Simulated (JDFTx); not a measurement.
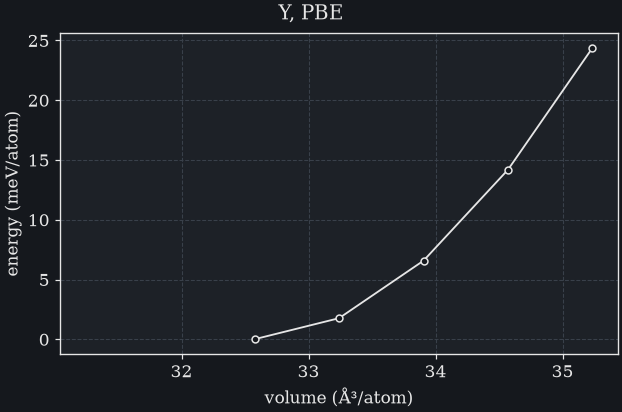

The picture above shows the energy against volume for Y, space group Fm-3m (No. 225).

Cell as given: a = 3.609 Å, b = 3.609 Å, c = 3.609 Å, α = 60.00°, β = 60.00°, γ = 60.00°; 1 atom.

Calculation (JDFTx 1.7.0 (patched build)): plane-wave DFT, no spin polarisation; energies at scaled volumes of the given cell, shape and fractions fixed, counted from the fit's minimum, third-order Birch-Murnaghan fit. Level: PBE.

- k mesh: 9×9×9
- occupations: Fermi–Dirac
- smearing width: 0.05 eV
- potentials: PseudoDojo SR PBE 0.5 standard
- wave cutoff: 979.6 eV
- density cutoff: 3918 eV

The points at volume 31.25 Å³/atom and 31.91 Å³/atom are left out of the plot. What values does the calculation give there?

```
volume (Å³/atom)  energy (meV/atom)
           31.25               6.65
           31.91               1.54
```
